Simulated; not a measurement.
# ReW$_{12}$S$_{26}$ (charge −1): single-point calculation (part 1 of 3)

- system: ReW$_{12}$S$_{26}$ (defect cell, 39 atoms in the cell, total charge −1)
- method: DFT, PBE, plane waves, PAW, spin-polarised

The structure derives from a Materials Project entry. Figures and captions count atoms from 1; the log counts them from 0 in places.

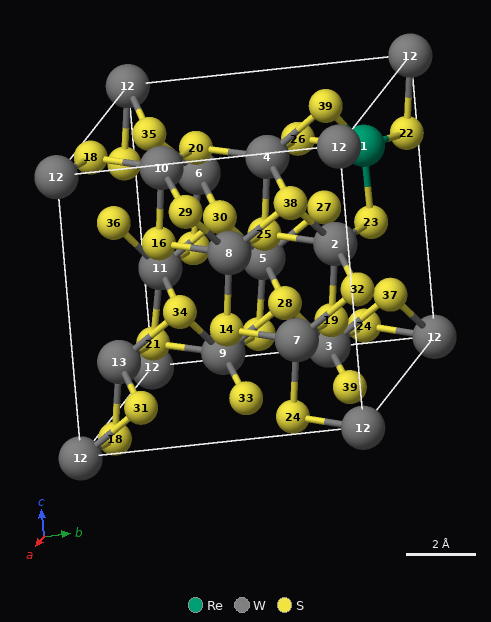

**Figure 1.** The input geometry (ball-and-stick view of the cell of the calculation, seen slightly off an axis; atoms are numbered from 1 in the order of the input). An atom can appear more than once, as a periodic image.

**Input**
```yaml
crystal:
  lattice:
    - [6.3754946469, 1.8404467753, -7.4744493329]
    - [-1.5938736617, -6.4415637136, -7.4744493329]
    - [-4.7816209852, 4.6011169382, -7.4744493329]
  atoms:
    - { symbol: Re, position: [0.3151311042, 0.8951670434, 0.7888738311], spin: 2.0 }
    - { symbol: W, position: [0.6108055735, 0.8476978689, 0.5405883745] }
    - { symbol: W, position: [0.2350746464, 0.6896032976, 0.0744610974] }
    - { symbol: W, position: [0.534040157, 0.6145319675, 0.8505313893] }
    - { symbol: W, position: [0.1512623686, 0.4639740388, 0.3838155404] }
    - { symbol: W, position: [0.073385132, 0.240623269, 0.6851106866] }
    - { symbol: W, position: [0.9216020434, 0.7699110209, 0.3075386286] }
    - { symbol: W, position: [0.8435655848, 0.5378094926, 0.6176430595] }
    - { symbol: W, position: [0.4625099978, 0.3808442189, 0.1557249705] }
    - { symbol: W, position: [0.7711307976, 0.3058167983, 0.9220834536] }
    - { symbol: W, position: [0.3811784916, 0.1633342374, 0.4545850272] }
    - { symbol: W, position: [1.0029621349, 0.9989325033, 0.9972581047] }
    - { symbol: W, position: [0.6916625791, 0.0766040788, 0.2307626108] }
    - { symbol: S, position: [0.901056595, 0.5217963698, 0.3661096913] }
    - { symbol: S, position: [0.2121587444, 0.4415897931, 0.1353985819] }
    - { symbol: S, position: [0.824044896, 0.2886607991, 0.6725767441] }
    - { symbol: S, position: [0.1325723381, 0.2165264763, 0.4391629829] }
    - { symbol: S, position: [0.7534162791, 0.0558566848, 0.9802273141] }
    - { symbol: S, position: [0.6706986885, 0.8278388006, 0.2910882314] }
    - { symbol: S, position: [0.5208143435, 0.3631560313, 0.9059574728] }
    - { symbol: S, position: [0.4427395506, 0.1324070584, 0.2097777728] }
    - { symbol: S, position: [0.0703478873, 0.9817939603, 0.745790187] }
    - { symbol: S, position: [0.3579108599, 0.9099048017, 0.5297581632] }
    - { symbol: S, position: [0.9820419427, 0.7501828002, 0.0572335143] }
    - { symbol: S, position: [0.5937505498, 0.5976463338, 0.5979149928] }
    - { symbol: S, position: [0.2871252172, 0.6583291574, 0.8303257557] }
    - { symbol: S, position: [0.0410845901, 0.6618160439, 0.506193822] }
    - { symbol: S, position: [0.3521099953, 0.5815009944, 0.2754201669] }
    - { symbol: S, position: [0.966502202, 0.4312410252, 0.8150783583] }
    - { symbol: S, position: [0.2731018681, 0.3571246055, 0.579676087] }
    - { symbol: S, position: [0.8930512326, 0.195621386, 0.1199490606] }
    - { symbol: S, position: [0.8103463209, 0.9674325865, 0.4306856035] }
    - { symbol: S, position: [0.660268677, 0.5025551202, 0.0453724257] }
    - { symbol: S, position: [0.5855399677, 0.2751460337, 0.3525204696] }
    - { symbol: S, position: [0.2044565427, 0.1160069318, 0.8799762662] }
    - { symbol: S, position: [0.4923823828, 0.0442815623, 0.6640714434] }
    - { symbol: S, position: [0.1217643898, 0.8899056648, 0.1970904304] }
    - { symbol: S, position: [0.733647962, 0.7374399687, 0.7377109843] }
    - { symbol: S, position: [0.4360866364, 0.807177455, 0.9792789573] }
  host:
    lattice:
      - [1.5938736617, 0.9202233877, 7.4744493329]
      - [-1.5938736617, 0.9202233877, 7.4744493329]
      - [0.0, -1.8404467753, 7.4744493329]
    atoms:
      - { symbol: W, position: [0.0006774492, 0.0006774492, 0.0006774492] }
      - { symbol: S, position: [0.4040742707, 0.4040742707, 0.4040742707] }
      - { symbol: S, position: [0.2639482801, 0.2639482801, 0.2639482801] }
total_charge: -1
basis:
  ecutwfc: 420
  xc_grid: 2
kpoints:
  mp_grid: { grid: [2, 2, 2], shift: [0.5, 0.5, 0.5] }
hamiltonian:
  xc: pbe
scf:
  occupations: { method: gaussian, width: 0.01 }
  lower_state_search: standard
output:
  forces: true
  eigenvalues: true
magnetization:
  spin_polarized: true
```

Launch command:
```bash
dft run input.yaml --threads 4 --pin off --max-ram 10240MiB --backend cpu --events-out ev --progress --plain --runs-dir out
```

**The program's output**
```
Engine: dft, x86_64-unknown-linux-gnu
Pseudopotentials: kind: paw
Pseudopotential: Re, paw, valence charge 15, recommended cutoff 420 eV (normal), Re.paw
Pseudopotential: W, paw, valence charge 14, recommended cutoff 420 eV (normal), W.paw
Pseudopotential: S, paw, valence charge 6, recommended cutoff 420 eV (normal), S.paw
Functional definition: PBE
  parameter kappa = 0.804
  parameter beta = 0.06672455060314922
  exchange = pbe_x(kappa = kappa, mu = beta*pi^2/3)
  correlation = pbe_c(beta = beta)
Crystal: 39 atoms, lattice volume = 855.108 Å³
Basis set: ecut = 420 eV, 16705 PW (Γ), exchange–correlation on 144×144×144 points (8 copies of the dense FFT grid, shifted against one another)
Bands: 210, of which v1, the nominal top of the filled ones, is band 170 counted from 1 (169 counted from 0)
Symmetry: 1 space group operations
Space group: P1 (ITA 1), of the structure as read, at distance tolerance 9.5e-5 Å
Magnetic group: BNS 1.1 (UNI 1), of the structure as read, at distance tolerance 9.5e-5 Å
k-points: 4 of 8 (time reversal used)
Non-local potential: Re, projectors of the file, l = 0: 3, l = 1: 2, l = 2: 2, l = 3: 1
Non-local potential: W, projectors of the file, l = 0: 3, l = 1: 2, l = 2: 2, l = 3: 1
Non-local potential: S, projectors of the file, l = 0: 2, l = 1: 2, l = 2: 2
PAW form: soft (Blöchl's): semilocal exchange-correlation on the pseudo side does not see the compensation charge
PAW one-centre angular grid: Re, 590 points (default); XC on 64 Gauss nodes
PAW one-centre angular grid: W, 590 points (default); XC on 64 Gauss nodes
PAW one-centre angular grid: S, 110 points (default); XC on 64 Gauss nodes
Initial density: superposition of atomic densities (chi_scale 0.1, normalization cell, long waves kept (reshape's long-wave potential 0.24 eV rms))
Starting moments: Σ|m| = 2 μB on 1 of 39 sites
Initial wavefunctions: pseudopotential atomic-orbital guess
Functional: x = pbe(κ = 0.804, μ = 0.2195149727645171), c = pbe(β = 0.06672455060314922)
SCF iter   1: F=—  HF=-158968.870628 eV  |F-HF|=—  |Δ(HF+E_count)|=         —  Δρ=3.03e-2 (↑2.50e-2 ↓3.03e-2)  dr2=4.79e1  dr2_m=7.27e-1  M=0.000 μB ∫|m|=0.355 μB  β_m=0.30  ethr=3.10e-3  ⟨swp⟩=8.0  Hψ=7442  notcnv=0  defer=44
Mixer restart at iter 1: flushing history
preconditioner: auto → Resta (q_TF=auto, 2.340 Å⁻¹)  ε∞=6.0  [insulator: Δε(μ)=0.403 eV  Ē_g=8.724 eV  σ=0.010 eV  W_gap=1.00  n_scr=184 (ndim 8)  ℏωp=19.5 eV  f_vac=0.167  D(μ)=0.00/eV (n_scr^D=0)  ε∞_Penn≈6.0]
spin=Collinear: Resta preconditioning applied to the charge; magnetization (m = ρ↑ − ρ↓) channel mixes plain (no charge-response kernel on spin).
SCF iter   2: F=—  HF=-158963.021087 eV  |F-HF|=—  |Δ(HF+E_count)|=    5.85e0  Δρ=1.78e-2 (↑1.49e-2 ↓1.78e-2)  dr2=1.23e1  dr2_m=3.61e-1  M=0.000 μB ∫|m|=0.324 μB  β_m=0.44  ethr=3.10e-3  ⟨swp⟩=3.0  Hψ=2610  notcnv=0  defer=275
SCF iter   3: F=—  HF=-158960.802775 eV  |F-HF|=—  |Δ(HF+E_count)|=    2.22e0  Δρ=6.82e-3 (↑6.82e-3 ↓6.45e-3)  dr2=1.57e0  dr2_m=6.57e-2  M=0.000 μB ∫|m|=0.238 μB  β_m=0.61  ethr=3.10e-3  ⟨swp⟩=3.0  Hψ=2482  notcnv=0  defer=281
SCF iter   4: F=—  HF=-158960.654971 eV  |F-HF|=—  |Δ(HF+E_count)|=   1.48e-1  Δρ=2.53e-3 (↑2.53e-3 ↓2.35e-3)  dr2=4.37e-1  dr2_m=2.65e-3  M=0.000 μB ∫|m|=0.085 μB  β_m=0.59  ethr=4.63e-4  ⟨swp⟩=2.8  Hψ=2763  notcnv=0  defer=281
SCF iter   5: F=—  HF=-158960.625161 eV  |F-HF|=—  |Δ(HF+E_count)|=   2.98e-2  Δρ=1.05e-3 (↑1.05e-3 ↓9.38e-4)  dr2=7.96e-2  dr2_m=3.79e-4  M=0.000 μB ∫|m|=0.046 μB  β_m=0.62  ethr=1.28e-4  ⟨swp⟩=3.0  Hψ=2274  notcnv=0  defer=281
SCF iter   6: F=—  HF=-158960.624505 eV  |F-HF|=—  |Δ(HF+E_count)|=   6.56e-4  Δρ=3.51e-4 (↑3.49e-4 ↓3.51e-4)  dr2=1.02e-2  dr2_m=2.72e-5  M=0.000 μB ∫|m|=0.019 μB  β_m=0.81  ethr=2.34e-5  ⟨swp⟩=2.5  Hψ=2273  notcnv=0  defer=281
SCF iter   7: F=—  HF=-158960.629775 eV  |F-HF|=—  |Δ(HF+E_count)|=   5.27e-3  Δρ=2.83e-4 (↑2.83e-4 ↓2.81e-4)  dr2=8.58e-3  dr2_m=1.84e-6  M=0.000 μB ∫|m|=0.004 μB  β_m=0.68  ethr=2.99e-6  ⟨swp⟩=2.5  Hψ=2745  notcnv=0  defer=281
SCF iter   8: F=—  HF=-158960.629506 eV  |F-HF|=—  |Δ(HF+E_count)|=   2.69e-4  Δρ=9.48e-5 (↑9.09e-5 ↓9.48e-5)  dr2=6.23e-4  dr2_m=1.86e-6  M=0.000 μB ∫|m|=0.002 μB  β_m=0.79  ethr=2.52e-6  ⟨swp⟩=2.2  Hψ=2184  notcnv=0  defer=281
SCF iter   9: F=—  HF=-158960.629897 eV  |F-HF|=—  |Δ(HF+E_count)|=   3.91e-4  Δρ=3.92e-5 (↑3.92e-5 ↓3.91e-5)  dr2=1.34e-4  dr2_m=2.59e-7  M=0.000 μB ∫|m|=0.001 μB  β_m=0.79  ethr=1.83e-7  ⟨swp⟩=2.0  Hψ=2703  notcnv=0  defer=281
SCF iter  10: F=—  HF=-158960.629969 eV  |F-HF|=—  |Δ(HF+E_count)|=   7.17e-5  Δρ=3.66e-5 (↑3.62e-5 ↓3.66e-5)  dr2=1.36e-4  dr2_m=4.76e-8  M=0.000 μB ∫|m|=0.001 μB  β_m=0.65  ethr=3.94e-8  ⟨swp⟩=2.0  Hψ=2418  notcnv=0  defer=281
SCF iter  11: F=—  HF=-158960.629966 eV  |F-HF|=—  |Δ(HF+E_count)|=   2.51e-6  Δρ=1.41e-5 (↑1.41e-5 ↓1.38e-5)  dr2=1.61e-5  dr2_m=2.40e-8  M=0.000 μB ∫|m|=0.001 μB  β_m=0.62  ethr=3.94e-8  ⟨swp⟩=2.0  Hψ=2114  notcnv=0  defer=281
SCF iter  12: F=—  HF=-158960.629968 eV  |F-HF|=—  |Δ(HF+E_count)|=   1.72e-6  Δρ=6.64e-6 (↑6.46e-6 ↓6.64e-6)  dr2=2.17e-6  dr2_m=6.69e-9  M=0.000 μB ∫|m|=0.000 μB  β_m=0.74  ethr=4.72e-9  ⟨swp⟩=2.0  Hψ=2122  notcnv=0  defer=281
SCF iter  13: F=—  HF=-158960.629970 eV  |F-HF|=—  |Δ(HF+E_count)|=   2.36e-6  Δρ=3.83e-6 (↑3.83e-6 ↓3.82e-6)  dr2=1.34e-6  dr2_m=9.44e-10  M=0.000 μB ∫|m|=0.000 μB  β_m=0.65  ethr=6.37e-10  ⟨swp⟩=2.0  Hψ=2574  notcnv=0  defer=281
SCF iter  14: F=—  HF=-158960.629971 eV  |F-HF|=—  |Δ(HF+E_count)|=   1.19e-7  Δρ=1.53e-6 (↑1.53e-6 ↓1.49e-6)  dr2=1.25e-7  dr2_m=6.93e-10  M=0.000 μB ∫|m|=0.000 μB  β_m=0.66  ethr=3.94e-10  ⟨swp⟩=2.0  Hψ=2276  notcnv=0  defer=281
SCF iter  15: F=-158960.629971 eV  HF=-158960.629971 eV  |F-HF|=7.74e-9  |Δ(HF+E_count)|=   6.79e-8  Δρ=5.95e-7 (↑5.57e-7 ↓5.95e-7)  dr2=2.19e-8  dr2_m=1.59e-10  M=0.000 μB ∫|m|=0.000 μB  ethr=2.94e-11  ⟨swp⟩=11.4  Hψ=8663  notcnv=0
SCF 1 converged in 15 iterations: F = -158960.629971 eV  dr2 = 2.19e-8
  greatest PAW one-centre occupation: 1.000 electrons in one spin orbital (limit 2), on the Re atom at site 0 (counted from 0), in its partial waves of l = 0
Bands: 216, of which v1, the nominal top of the filled ones, is band 170 counted from 1 (169 counted from 0)
Starting moments: Σ|m| = 13 μB on 13 of 39 sites
```

Time and hardware: the run behind this (39 atoms in its input) needed 62 s of wall time on 4 threads of AMD EPYC 9R45 (Zen 5), with a peak memory of 3.8 GiB. The machine was shared with other jobs. The program was a development build.
